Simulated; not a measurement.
**Band-structure calculation, with input and output: KNi₂S₂**

- system: KNi₂S₂ (I4/mmm, 5 atoms in the cell)
- method: DFT LDA, scalar-relativistic, plane waves, PAW, no spin polarisation

The structure derives from an entry of the Crystallography Open Database. Figures and captions count atoms from 1; the log counts them from 0 in places.

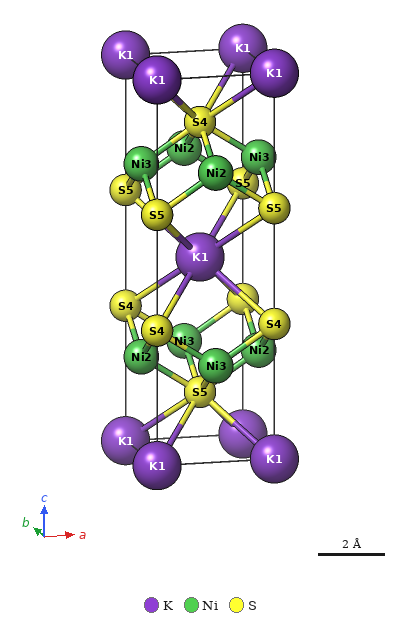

Figure 1. The input geometry (ball-and-stick view of the cell 2 times as large as that of the calculation, set on its symmetry axes, seen slightly off an axis; atoms are numbered from 1 in the order of the input). Near neighbours in the crystal (not all of them lie inside the picture): K has 8 S at 3.17 Å; Ni has 4 S at 2.20 Å; S has 4 K at 3.17 Å and 4 Ni at 2.20 Å.

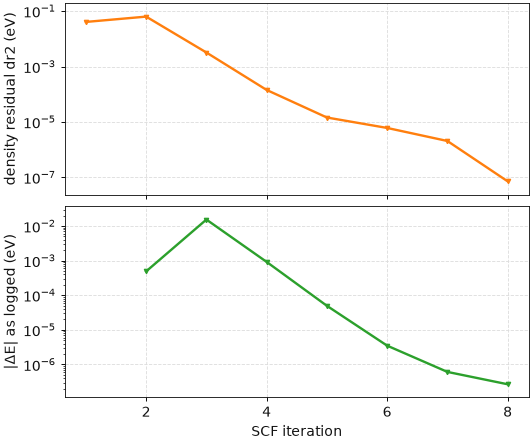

Figure 2. Convergence of the self-consistent field: density residual dr2 and size of the energy change against the SCF iteration. The residual falls almost steadily, with no more than small rises.

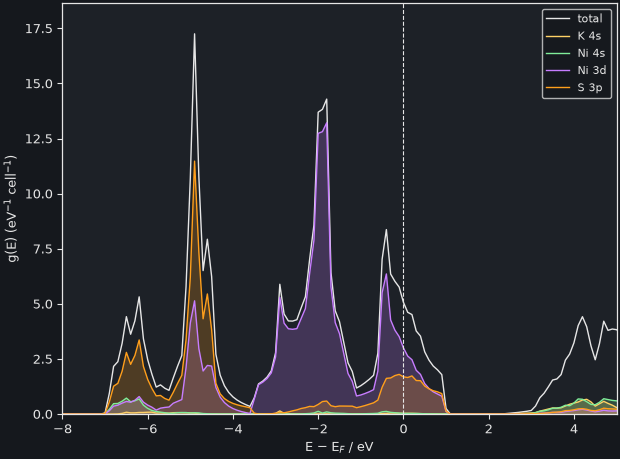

Figure 3. Density of states (projected on Löwdin-orthogonalised atomic shells), with energies from the Fermi level. There are states at the Fermi level: a metal at this level of theory.

The input and output of the run follow.

Input file:
```yaml
crystal:
  lattice:
    - [-1.8461114718, 1.8461114718, 5.9995855804]
    - [1.8461114718, -1.8461114718, 5.9995855804]
    - [1.8461114718, 1.8461114718, -5.9995855804]
  atoms:
    - { symbol: K, position: [0.0, 0.0, 0.0] }
    - { symbol: Ni, position: [0.75, 0.25, 0.5] }
    - { symbol: Ni, position: [0.25, 0.75, 0.5] }
    - { symbol: S, position: [0.3499363378, 0.3499363378, 0.0] }
    - { symbol: S, position: [0.6500636622, 0.6500636622, 0.0] }
basis:
  ecutwfc: 420
  ecutrho_ratio: 4
kpoints:
  mp_grid: { grid: [16, 16, 16] }
  band_path:
    path:
      - [[0.0, 0.0, 0.0], [0.0, 0.0, 0.5], [0.25, 0.25, 0.25], [0.0, 0.5, 0.0], [0.0, 0.0, 0.0], [0.5, 0.5, -0.5], [0.27367082, 0.72632918, -0.27367082]]
      - [[-0.27367082, 0.27367082, 0.27367082], [0.0, 0.0, 0.0]]
      - [[0.0, 0.0, 0.5], [-0.04734164, 0.04734164, 0.5]]
      - [[0.5, 0.5, -0.04734164], [0.5, 0.5, -0.5]]
    npoints: 14
hamiltonian:
  xc: lda
scf:
  occupations: { method: gaussian, width: 0.05 }
  n_extra_bands: 20
output:
  forces: true
  stress: true
  eigenvalues: true
  populations: true
  dos: { projected: true, de: 0.02, nscf_kmesh: { grid: [24, 24, 24] } }
  bader: true
```

Launched with:
```bash
dft run input.yaml --threads 4 --pin off --max-ram 10240MiB --backend cpu --events-out ev --progress --plain --runs-dir out
```

Output:
```
basis.fft_grid_basis auto: the FFT boxes are laid along the combinations [[1, 0, 1], [0, 1, 1], [0, 0, 1]] of the cell's own vectors, 3.692, 3.692 and 6.543 Å long. The dense box has 25×25×45 points. Along the cell's own vectors, as sized, it would have 45×45×45, 3.24 times as many. Of the 16 symmetry operations that the crystal satisfies within crystal.symmetry.tolerance (time reversal apart; of a slab, those that keep its plane) the dense box along the cell's own vectors carries 16, and the one as laid loses 12 of those. basis.fft_grid_basis: typed keeps the cell's own vectors: state it where this run's energies or levels are differenced outside the engine with another run's, or held beside a run that keeps those vectors.
scf.n_extra_bands = 20 over 29 filled bands (N_el = 57.0): the run solves 49 bands
Engine: dft, aarch64-unknown-linux-gnu
Pseudopotentials: kind: paw
Pseudopotential: K, paw, valence charge 9, recommended cutoff 420 eV (normal), K.paw
Pseudopotential: Ni, paw, valence charge 18, recommended cutoff 420 eV (normal), Ni.paw
Pseudopotential: S, paw, valence charge 6, recommended cutoff 420 eV (normal), S.paw
Functional definition: SPW92
  exchange = slater_x
  correlation = pw_c
Crystal: 5 atoms, lattice volume = 81.789 Å³
Basis set: ecut = 420 eV, 1593 PW (Γ), FFT grids on a1+a3, a2+a3, a3
Bands: 49, of which v1, the nominal top of the filled ones, is band 29 counted from 1 (28 counted from 0)
Symmetry: 16 space group operations
Space group: I4/mmm (ITA 139), of the structure as read, at distance tolerance 4.3e-5 Å
k-points: 349 of 4096
Non-local potential: K, projectors of the file, l = 0: 3, l = 1: 2, l = 2: 2
Non-local potential: Ni, projectors of the file, l = 0: 3, l = 1: 2, l = 2: 3, l = 3: 1
Non-local potential: S, projectors of the file, l = 0: 2, l = 1: 2, l = 2: 2
PAW form: soft (Blöchl's): semilocal exchange-correlation on the pseudo side does not see the compensation charge
PAW frozen core: K, regenerated for the run's functional, and the local potential with it (the file was generated under x = pbe(κ = 0.804, μ = 0.2195149727645171), c = pbe(β = 0.06672455060314922))
PAW frozen core: Ni, regenerated for the run's functional, and the local potential with it (the file was generated under x = pbe(κ = 0.804, μ = 0.2195149727645171), c = pbe(β = 0.06672455060314922))
PAW frozen core: S, regenerated for the run's functional, and the local potential with it (the file was generated under x = pbe(κ = 0.804, μ = 0.2195149727645171), c = pbe(β = 0.06672455060314922))
PAW one-centre angular grid: K, 110 points (default); XC on 64 Gauss nodes
PAW one-centre angular grid: Ni, 590 points (default); XC on 64 Gauss nodes
PAW one-centre angular grid: S, 110 points (default); XC on 64 Gauss nodes
Initial density: superposition of atomic densities (neutral atoms: chi_scale 0, normalization atom), corrected by the library's trained network
Initial wavefunctions: pseudopotential atomic-orbital guess
Functional: x = slater, c = lda
SCF iter   1: F=—  HF=-14785.640051 eV  |F-HF|=—  |Δ(HF+E_count)|=         —  Δρ=9.07e-3  dr2=4.07e-2  ethr=1.77e-3  ⟨swp⟩=5.7  Hψ=74290  notcnv=0  defer=2953
preconditioner: auto → LDOS  [metal: Δε(μ)=0.004 eV  Ē_g=14.282 eV  σ=0.050 eV  W_gap=0.04  n_scr=24 (ndim 8)  ℏωp=25.6 eV  f_vac=0.023  D(μ)=4.59/eV (n_scr^D=42)  β→1.0]
SCF iter   2: F=—  HF=-14785.640542 eV  |F-HF|=—  |Δ(HF+E_count)|=   4.90e-4  Δρ=1.21e-2  dr2=6.33e-2  ethr=7.14e-5  ⟨swp⟩=2.0  Hψ=32159  notcnv=0  defer=4845
SCF iter   3: F=—  HF=-14785.625164 eV  |F-HF|=—  |Δ(HF+E_count)|=   1.54e-2  Δρ=2.50e-3  dr2=3.21e-3  ethr=7.14e-5  ⟨swp⟩=2.0  Hψ=23849  notcnv=0  defer=4845
SCF iter   4: F=—  HF=-14785.624244 eV  |F-HF|=—  |Δ(HF+E_count)|=   9.20e-4  Δρ=4.29e-4  dr2=1.43e-4  ethr=5.63e-6  ⟨swp⟩=2.0  Hψ=18291  notcnv=0  defer=4845
SCF iter   5: F=—  HF=-14785.624194 eV  |F-HF|=—  |Δ(HF+E_count)|=   4.96e-5  Δρ=1.29e-4  dr2=1.45e-5  ethr=2.50e-7  ⟨swp⟩=2.0  Hψ=18951  notcnv=0  defer=4845
SCF iter   6: F=—  HF=-14785.624191 eV  |F-HF|=—  |Δ(HF+E_count)|=   3.50e-6  Δρ=1.03e-4  dr2=6.09e-6  ethr=2.54e-8  ⟨swp⟩=2.1  Hψ=15439  notcnv=0  defer=4845
SCF iter   7: F=—  HF=-14785.624190 eV  |F-HF|=—  |Δ(HF+E_count)|=   6.10e-7  Δρ=5.90e-5  dr2=2.06e-6  ethr=1.07e-8  ⟨swp⟩=1.0  Hψ=12256  notcnv=0  defer=4845
SCF iter   8: F=-14785.624190 eV  HF=-14785.624190 eV  |F-HF|=6.52e-8  |Δ(HF+E_count)|=   2.68e-7  Δρ=1.09e-5  dr2=7.22e-8  ethr=1.75e-10  ⟨swp⟩=10.6  Hψ=97465  notcnv=0
SCF 1 converged in 8 iterations: F = -14785.624190 eV  dr2 = 7.22e-8
  greatest PAW one-centre occupation: 1.002 electrons in one spin orbital (limit 2), on the Ni atom at site 2 (counted from 0), in its partial waves of l = 1
NSCF: frozen V_eff on 130 k-points
NSCF: frozen V_eff on 1063 k-points
SCF converged after 8 iterations
Free energy (F): -14785.624190 eV
Harris-Foulkes:  -14785.624190 eV  (|F-HF|=6.52e-8)
Internal energy: -14785.618342 eV  (E = F + TS)
E sigma→0 (E₀):  -14785.621266 eV
Entropy (-TS):   -0.005848 eV (-1.170 meV/atom)
Fermi energy:    10.512938 eV
--- Per-component energies (eV) ---
  E_band       = -863.748193
  E_kinetic    = 1044.641206
  E_local      = -12044.798776  (includes V_loc(G=0)·N_el)
  E_nonlocal   = 1360.030020
  E_hartree    = 5221.384148
  E_xc         = -497.923746
  E_vxc        = -562.363332  (∫ρ·V_xc dr)
  E_paw        = -5013.001196  (= ΣΔE_a)
  E_vpaw       = -1103.990241  (= ΣTr[D̂ρ^β])
  E_aug_tail   = 0.000860  (compensation charges beyond the density's cutoff)
  E_ewald      = -4857.382994
  E_core_change = 1.432136  (= ΣΔE_core)
  E_smearing   = -0.005848  (= −TS)
  E_closure    = -0.000000  (closes the sum)
  Σ components = -14785.624190   (vs F -14785.624190, Δ=0.00e0)
--- Forces (eV/Å), atoms counted from 1 ---
  atom   1  K      0.00000000     0.00000000     0.00000000
  atom   2  Ni     0.00000000     0.00000000     0.00000000
  atom   3  Ni     0.00000000    -0.00000000     0.00000000
  atom   4  S      0.00000000    -0.00000000     0.00407435
  atom   5  S      0.00000000     0.00000000    -0.00407435
  max |Σ_I F_I| component: 1.73e-18 eV/Å
--- Stress (GPa, compression-positive) ---
       -0.007277       0.000000      -0.000000
        0.000000      -0.007277      -0.000000
        0.000000       0.000000       0.017922
  P = ⅓ Tr σ = 0.0011 GPa (0.011 kbar)
--- Band table (eV; the first three rows and the last of 349) ---
  k-point 0: bands = ["-92.1161", "-92.1033", "-52.9998", "-52.9854", "-52.9840", "-52.9840", "-52.9162", "-52.9162", "-19.5236", "-4.5729", "-3.9157", "-3.1194", "-3.1194", "-2.5187", "4.0493", "5.3037", "5.4441", "5.4441", "5.9733", "5.9733", "6.9961", "8.5847", "8.7190", "9.1108", "9.3390", "9.3390", "9.8776", "11.4328", "11.4354", "11.4354", "12.8109", "13.5658", "14.5304", "14.9180", "16.0331", "17.2984", "17.2984", "18.6348", "18.9338", "19.6562", "19.6562", "20.1857", "20.1857", "20.7656", "21.9721", "22.1513", "23.1929", "23.2263", "24.9665"]
  k-point 1: bands = ["-92.1158", "-92.1035", "-52.9996", "-52.9856", "-52.9843", "-52.9812", "-52.9191", "-52.9160", "-19.5210", "-4.5451", "-3.8875", "-3.1333", "-3.1143", "-2.5454", "4.1075", "5.3279", "5.3548", "5.4589", "5.8521", "5.9816", "7.0354", "8.5670", "8.7146", "9.0633", "9.2392", "9.2401", "9.9286", "11.2551", "11.2675", "11.4038", "13.1296", "13.8300", "14.6994", "15.1396", "16.0686", "17.2362", "17.4740", "18.4717", "18.9219", "19.0209", "19.4336", "19.7233", "20.2781", "20.8488", "22.0733", "22.4021", "23.4217", "23.6367", "25.1504"]
  k-point 2: bands = ["-92.1151", "-92.1042", "-52.9988", "-52.9864", "-52.9852", "-52.9731", "-52.9274", "-52.9153", "-19.5134", "-4.4649", "-3.8062", "-3.1726", "-3.0969", "-2.6203", "4.2413", "5.1547", "5.3968", "5.5007", "5.5232", "6.0063", "7.1380", "8.5250", "8.6873", "8.9387", "8.9905", "9.0365", "10.0022", "10.9081", "10.9624", "11.2905", "13.7816", "14.4564", "15.1929", "15.7364", "16.1456", "17.0799", "17.6081", "17.7765", "18.2980", "18.7670", "18.9264", "19.9328", "20.4737", "20.5261", "22.1122", "22.3848", "24.3154", "24.8440", "25.6310"]
  k-point 348: bands = ["-92.1161", "-92.1033", "-52.9999", "-52.9854", "-52.9840", "-52.9840", "-52.9162", "-52.9162", "-19.5233", "-4.8022", "-3.3429", "-3.1191", "-3.1191", "-2.8998", "4.5738", "4.9021", "5.4091", "5.4091", "6.0003", "6.0003", "6.9971", "8.5324", "9.1125", "9.2530", "9.3766", "9.3766", "9.8216", "9.8776", "11.4837", "11.4837", "13.5905", "13.6208", "14.5914", "15.9085", "16.1135", "17.2041", "17.2041", "17.2571", "18.0518", "18.0518", "18.5650", "20.9072", "22.1815", "22.4319", "23.4109", "23.7215", "23.7215", "24.4150", "24.4150"]
--- Löwdin populations: 5 sites ---
  site symbol       q [e]
     0      K      8.2909
     1     Ni     17.4848
     2     Ni     17.4848
     3      S      6.4992
     4      S      6.4992
  spilling = 0.013000 (of n_electrons = 57.000000)
--- Bader charges: 5 sites ---
  site symbol  charge [e]  shift [e]
     0      K      0.7430     0.0000
     1     Ni      0.3385     0.0012
     2     Ni      0.3386     0.0012
     3      S     -0.7100     0.0012
     4      S     -0.7100     0.0012
  estimated error of the sums over rays = 4.4e-4 e
```

File populations.tsv:
```
# site	symbol	l	j	q
# orbitals = lowdin
# n_electrons = 57.000000
# spilling = 0.013000
0	K	0_3S	-	1.984265
0	K	0_4S	-	0.324378
0	K	1_3P	-	5.982287
1	Ni	0_3S	-	1.994476
1	Ni	0_4S	-	0.581056
1	Ni	1_3P	-	5.996919
1	Ni	2_3D	-	8.912390
2	Ni	0_3S	-	1.994476
2	Ni	0_4S	-	0.581056
2	Ni	1_3P	-	5.996919
2	Ni	2_3D	-	8.912390
3	S	0_3S	-	1.759468
3	S	1_3P	-	4.739714
4	S	0_3S	-	1.759468
4	S	1_3P	-	4.739714
```

Summary:

| quantity | value |
| --- | --- |
| outcome | converged |
| space group (tolerance 0.01 Å) | I4/mmm (139) |
| electrons treated | 57 |
| free energy | −14785.6242 eV |
| Fermi energy | 10.513 eV |
| gap on the k-point mesh | none (metallic) |
| pressure | 0.00 GPa |
| largest force (length of the vector) | 0.004 eV/Å |
| hardware | 4 threads of Arm Neoverse V2, 24 GiB of memory available, shared host |
| wall time | 59 s (CPU time 3.9 min) |
| peak memory | 2.3 GiB |

Remarks:

The run has no spin polarisation, so a magnetic state may lie lower.
